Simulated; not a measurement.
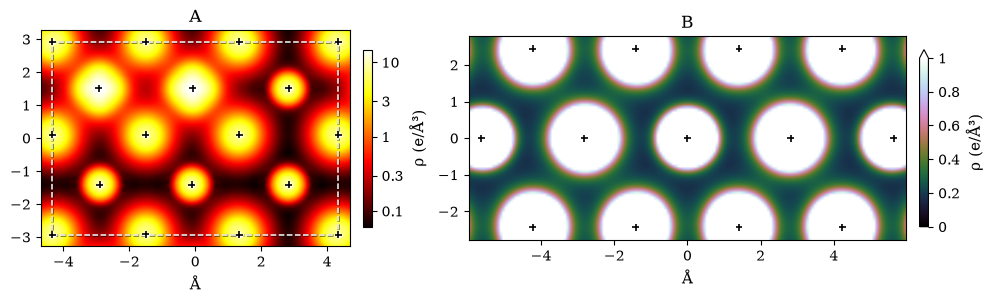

The valence electron density of 2 systems, each on a plane through atoms (crosses mark nuclei in the plane).

All numbers below come from DFT LDA, plane waves, PAW.

System 1: Li$_{2}$RhO$_{3}$, the (101̄) plane of the conventional cell. Space group C2/m; a structure from a database of computed crystals, not necessarily the ambient phase; computed without spin polarisation.

```cif
data_structure
_symmetry_space_group_name_H-M 'P 1'
_symmetry_Int_Tables_number 1
_cell_length_a 5.0909
_cell_length_b 8.6754
_cell_length_c 5.0836
_cell_angle_alpha 90.000
_cell_angle_beta 109.784
_cell_angle_gamma 90.000
_cell_volume 211.27
loop_
_atom_site_label
_atom_site_type_symbol
_atom_site_fract_x
_atom_site_fract_y
_atom_site_fract_z
_atom_site_occupancy
Li1 Li 0.00000 0.50000 0.00000 1
Li2 Li 0.50000 0.00000 0.00000 1
Li3 Li 0.00000 0.83884 0.00000 1
Li4 Li 0.50000 0.33884 0.00000 1
Li5 Li 0.00000 0.16116 0.00000 1
Li6 Li 0.50000 0.66116 0.00000 1
Li7 Li 0.00000 0.00000 0.50000 1
Li8 Li 0.50000 0.50000 0.50000 1
Rh1 Rh 0.00000 0.66387 0.50000 1
Rh2 Rh 0.50000 0.16387 0.50000 1
Rh3 Rh 0.00000 0.33613 0.50000 1
Rh4 Rh 0.50000 0.83613 0.50000 1
O1 O 0.25014 0.32653 0.26744 1
O2 O 0.75014 0.82653 0.26744 1
O3 O 0.24986 0.17347 0.73256 1
O4 O 0.74986 0.67347 0.73256 1
O5 O 0.23872 0.50000 0.74548 1
O6 O 0.73872 0.00000 0.74548 1
O7 O 0.25014 0.67347 0.26744 1
O8 O 0.75014 0.17347 0.26744 1
O9 O 0.24986 0.82653 0.73256 1
O10 O 0.74986 0.32653 0.73256 1
O11 O 0.26128 0.00000 0.25452 1
O12 O 0.76128 0.50000 0.25452 1
```

System 2: ScPd$_{3}$, the (111) plane of the conventional cell. Space group Pm-3m; computed without spin polarisation.

```cif
data_structure
_symmetry_space_group_name_H-M 'P 1'
_symmetry_Int_Tables_number 1
_cell_length_a 3.9820
_cell_length_b 3.9820
_cell_length_c 3.9820
_cell_angle_alpha 90.000
_cell_angle_beta 90.000
_cell_angle_gamma 90.000
_cell_volume 63.14
loop_
_atom_site_label
_atom_site_type_symbol
_atom_site_fract_x
_atom_site_fract_y
_atom_site_fract_z
_atom_site_occupancy
Sc1 Sc 0.00000 0.00000 0.00000 1
Pd1 Pd 0.00000 0.50000 0.50000 1
Pd2 Pd 0.50000 0.00000 0.50000 1
Pd3 Pd 0.50000 0.50000 0.00000 1
```

Which map belongs to which system?

Answer. Panel A is system 1, Li$_{2}$RhO$_{3}$: the plane holds Li, Rh and O. Rh–O (2.00 Å): the density is about 0.83 e/Å³ at the midpoint. Panel B is system 2, ScPd$_{3}$: the plane holds Sc and Pd. Sc–Pd (2.82 Å): ρ at the midpoint is about 0.23 e/Å³.

Of two timed runs behind this (inputs of 4 to 12 atoms), the shorter took 15 s of wall time and the longer 38 s, on one thread of Arm Neoverse V1. The hosts were shared with other jobs. The program was a development build.
